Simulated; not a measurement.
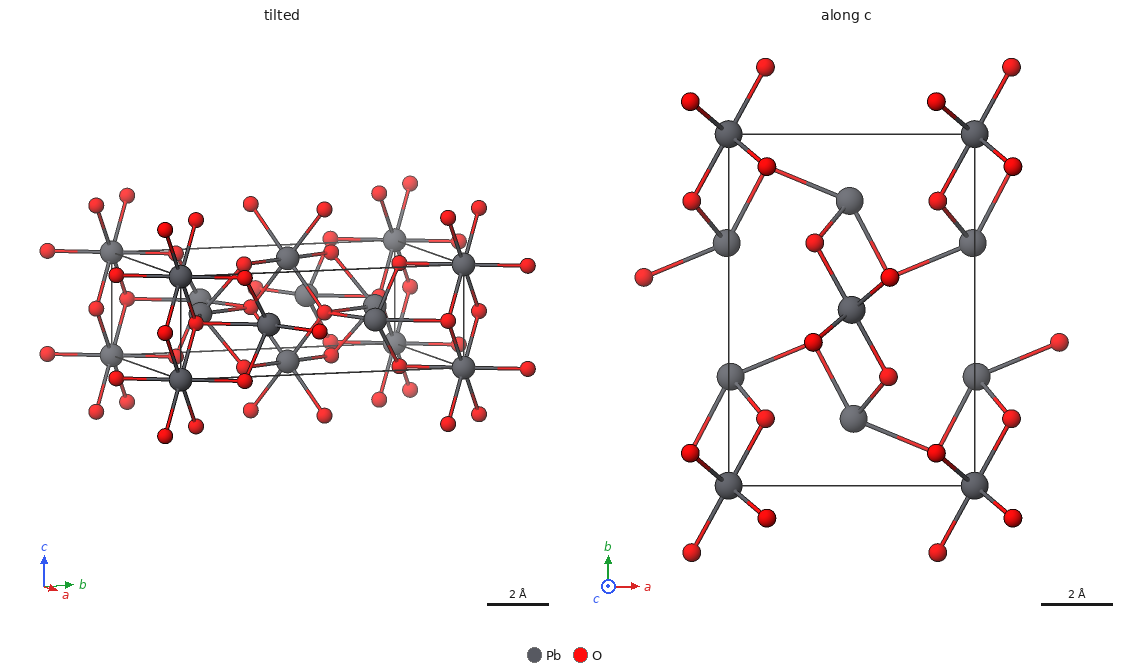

A ball-and-stick rendering, viewed slightly off an axis and along the c axis. The frame is the conventional unit cell; atoms at its boundary are shown with their periodic copies. Some neighbours outside the box are added.

Pb$_{3}$O$_{4}$, space group Pbam (No. 55), a = 6.960 Å, b = 9.944 Å, c = 3.449 Å, α = 90.00°, β = 90.00°, γ = 90.00°. Its origin is a structure listed in the Materials Project. Earlier steps of the study may have refined or changed the cell and positions. The program was used for an electronic-structure calculation on it.

This one geometry was computed with an electronic-structure code (DFT, plane waves, PAW) at five levels of theory: PBE with spin-orbit coupling, PBE0, HSE06, r2SCAN and PBE. It was relaxed beforehand with r2SCAN.

> Which level gives the highest pressure at this volume, and what does that say about its equilibrium volume?

Highest: PBE with spin-orbit coupling (3.9 GPa) and PBE (4.2 GPa), which points to the largest equilibrium volume. Lowest, with the smallest volume: PBE0 (-1.3 GPa) and HSE06 (-1.2 GPa). Levels within 0.5 GPa of each other can't be told apart.

> How does the band gap change with the level of theory?

PBE with spin-orbit coupling: a gap of 1.04 eV, indirect; PBE: a gap of 1.08 eV, indirect; r2SCAN: a gap of 1.35 eV, indirect; HSE06: a gap of 1.88 eV, indirect; PBE0: a gap of 2.55 eV, indirect.

> Collect the results in a table.

| level | cutoff (eV) | k-mesh of the run's cell | gap (eV) | pressure (GPa) |
| --- | --- | --- | --- | --- |
| PBE with spin-orbit coupling | 420 | 4×4×8 | 1.04 | 3.9 |
| PBE0 | 420 | 2×2×4 | 2.55 | -1.3 |
| HSE06 | 420 | 2×2×4 | 1.88 | -1.2 |
| r2SCAN | 500 | 4×4×8 | 1.35 | 0.0 |
| PBE | 420 | 4×4×8 | 1.08 | 4.2 |

Gaps are taken on the k-mesh, the band path or extra points of each run.

Timing: 5 timed runs behind this (inputs of 14 atoms) took 17 to 91 s of wall time each (median 31 s), on one NVIDIA H100 GPU, with 2 threads of AMD EPYC 7R13 (Zen 3). Among them: PBE band structure, 17 s; r2SCAN single point, 31 s; PBE0 single point, 78 s; HSE06 single point, 91 s. The times give a sense of scale, and aren't a controlled comparison. The hosts were shared with other jobs. The program was a development build.
